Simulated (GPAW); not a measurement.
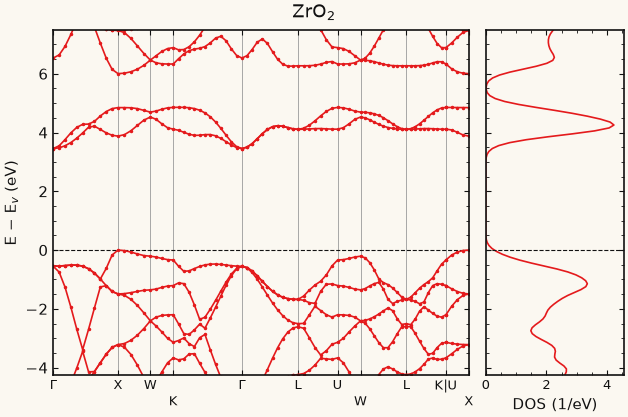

Band structure and density of states. Energies are counted from the top of the valence band. The DOS curve is built from the levels of the k mesh with Gaussians 0.55 eV wide, which also blur the band edges; ripples of that width can come from the mesh.

> What lattice type does the k path imply?

A face-centred cubic lattice: the path Γ–X–W–K–Γ–L–U–W–L–K|U–X runs through the special points of its Brillouin zone.

The material is fluorite-type ZrO₂, space group Fm-3m (No. 225), 3 atoms in the primitive cell; cubic a = 5.090 Å.

Computed with GPAW: TPSS, GPAW PAW data sets (gpaw-data 1.2.1), no spin polarisation, no spin-orbit coupling, 9×9×9 k mesh, 800 eV cutoff.

> Metal, semiconductor or insulator, and what is the gap?

The material is gapped. The gap along this path is 3.46 eV and indirect, from the valence-band top at X to the conduction-band bottom at Γ; the smallest direct gap is 3.88 eV, at X.

The PAW data sets were made with another functional. LDA, GGA and most meta-GGA functionals understate gaps. The usual form of ZrO2 is monoclinic (baddeleyite).

Time and hardware: a run of the TPSS band structure behind this (3 atoms in its input) took 2.4 min of wall time on one thread of Intel Xeon 6975P-C (Granite Rapids). The host was shared with other jobs, which can slow a run.
